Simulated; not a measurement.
```xyz
17
Lattice="3.8961 3.8961 5.5020 3.8961 -3.8961 -5.5020 -3.8961 3.8961 -5.5020" Properties=species:S:1:pos:R:3 pbc="T T T"
Al    1.9071    1.9524   -2.8090
Al    1.9785    1.9533    2.5542
Al    5.7012    1.9526   -2.8371
Al   -1.6161    1.9528   -8.1113
Ga    3.7643    3.5981    0.0791
Ga    3.8390    3.9039    5.3970
Ga   -0.0569    3.8976   -0.1051
Ga    3.7640    0.3059    0.0808
P     3.8009    1.9526   -4.2327
P     4.0970    1.9528    1.6321
P    -0.0693    1.9519   -4.1160
P     3.9308   -1.9432   -4.2812
P     1.9116    0.0641   -1.4041
P     1.8754    0.0065   -6.9487
P     5.7711    0.0031   -1.4460
P     1.9114    3.8411   -1.4048
Al    0.3498    1.9526   -6.4816
```

The program warned that a starting moment wasn't kept; spin-polarised, but the moments vanished.

All numbers below come from DFT PBE, scalar-relativistic, plane waves, PAW.

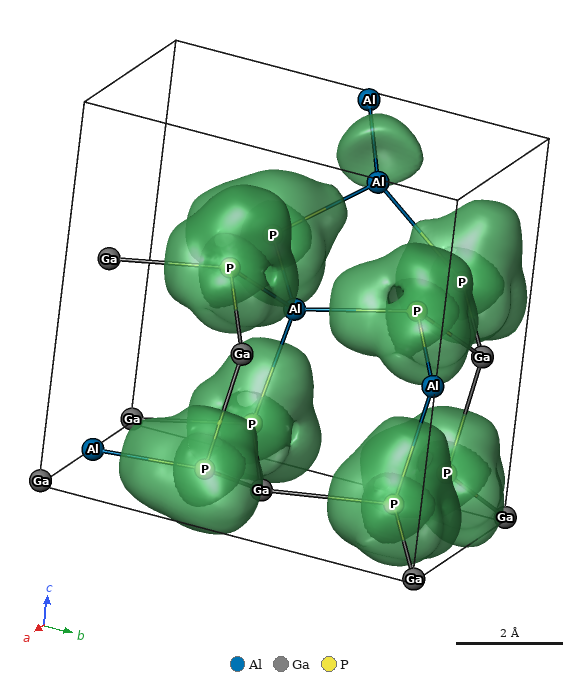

Al5Ga4P8 (cell with a defect). Isosurface of the ELF at 0.7 (green), seen slightly off an axis. Core shells and regions of very low density are left out. Sticks mark near contacts.

**What do the ELF domains correspond to?**

At this value the surface marks out one region between bonded Al–Al atoms and eight regions on P in which the atom's valence shell and bonds are merged, counted in one cell of 17 atoms. Regions shared between cells count once. Along the contacts the grid gives the following. Ga–P (2.29 Å): the ELF peaks at about 0.85 in the valence shell of P, 0.9 Å from its nucleus, and is about 0.75 at the midpoint. Al–P (2.31 Å): the ELF peaks at about 0.95 between the atoms.

**Does the calculation give a band gap?**

It has no gap at the Fermi level in this calculation.

Timing: the PBE relaxation behind this (17 atoms in its input) took 15 min of wall time on 4 threads of Arm Neoverse V1, with a peak memory of 1.3 GiB. Launch command: `dft run input.yaml --threads 4 --pin off --max-ram 10240MiB --backend cpu --events-out ev --progress --plain --runs-dir out`. The host was shared, so the time is rough. The program was a development build.
